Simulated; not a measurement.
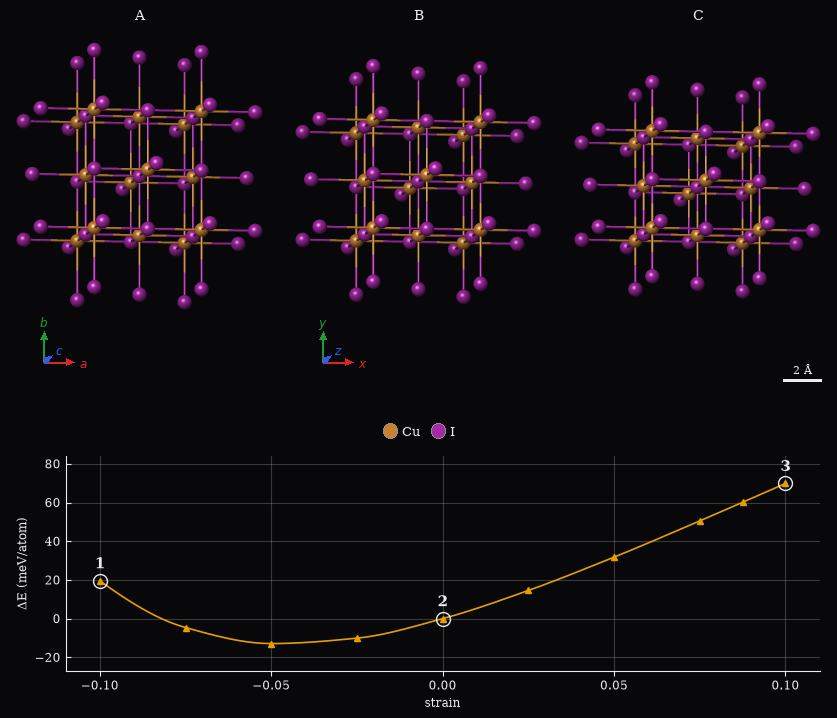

A scan of a crystal of CuI (Fm-3m): the cell is strained along y alone, with the atoms kept at their fractional coordinates. x, y and z are the Cartesian axes of the input. The frames are shuffled; the numbered points of the plot belong to them. A ball-and-stick model of the conventional cell (4 times the calculation's cell), seen along the c axis, with a slight tilt. Lengths and directions refer to the drawn axes.

These are results of an electronic-structure code, DFT PBEsol, scalar-relativistic, plane waves, PAW, not measurements. Set-up: plane-wave cutoff 420 eV; k-point mesh 14 × 14 × 14; occupations gaussian; smearing width 0.15 eV; no spin polarisation. Energies (free energies at the smearing named) are counted from the cell as listed in its source, which wasn't relaxed.

Question: Which frame belongs to which numbered point?

Answer: Point 1 is frame C (the strain −0.10, 19.6 meV/atom); 2 is frame B (the strain 0.00, 0.0 meV/atom); 3 is frame A (the strain 0.10, 69.9 meV/atom). Of the computed points the lowest is at the strain −0.05, −12.9 meV/atom. The unrelaxed reference is under a pressure of −3.5 GPa, which tilts the curve. The distortion takes the space group from Fm-3m to I4/mmm. At the strain −0.10 the cell of the drawing goes b 5.724 → 5.152 Å.

Time and hardware: 10 of the runs behind this (PBEsol single point; inputs of 2 atoms) needed 3 to 7.1 s of wall time each (median 6.4 s), on one thread (processor not recorded). The program was a development build.
